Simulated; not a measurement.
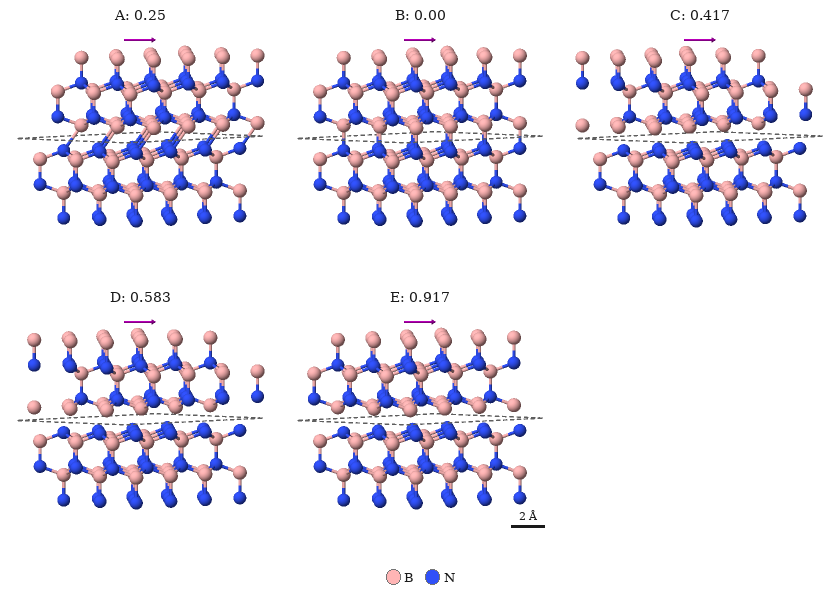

Solid BN (P6_3mc): the crystal above a cut along the (0 0 1) plane of the conventional cell (between a plane of N below and one of B above, 1.58 Å apart) is slid rigidly by fractions of an in-plane lattice vector 4.42 Å long (a generalised stacking fault). One cut stands in each cell, which starts 12.7 Å high; nothing is relaxed, and the dashed outline marks the cut, the arrow on top the direction of slip. Style: ball-and-stick. Shown: the layers on both sides of the cut, from the side, nearly along the cut plane.

Computed with an electronic-structure code, DFT PBE, scalar-relativistic, plane waves, PAW. Settings: plane-wave cutoff 420 eV; k-point mesh 10 × 10 × 2; occupations gaussian; smearing width 0.05 eV; no spin polarisation. Energies (free energies at the smearing named) are counted from the cell as listed in its source, which wasn't relaxed.

### Rank the frames from lowest to highest energy.

Lowest first: B (the slip 0.00, 0 mJ/m²), E (the slip 0.917, 1055 mJ/m²), D (the slip 0.583, 7157 mJ/m²), A (the slip 0.25, 8856 mJ/m²), C (the slip 0.417, 9630 mJ/m²). Over the whole scan: the curve starts and ends at zero, since a full lattice vector restores the crystal. Its highest computed point is 10990 mJ/m² at slip 0.333, which the unstable stacking-fault energy of this rigid path equals or slightly exceeds. A local minimum shows at slip 0.583, which may mark a metastable fault. The path isn't symmetric about half-way. Relaxation across the fault would lower the values.

Time and hardware: 12 of the runs behind this (PBE single point; inputs of 12 atoms) took 2.9 to 9.8 s of wall time each (median 6.5 s), on 2 threads of Arm Neoverse V2. Launch command: `dft run input.yaml --threads 2 --pin off --max-ram 5120MiB --backend cpu --events-out ev --progress --plain --runs-dir out`. The hosts were shared with other jobs. The program was a development build.
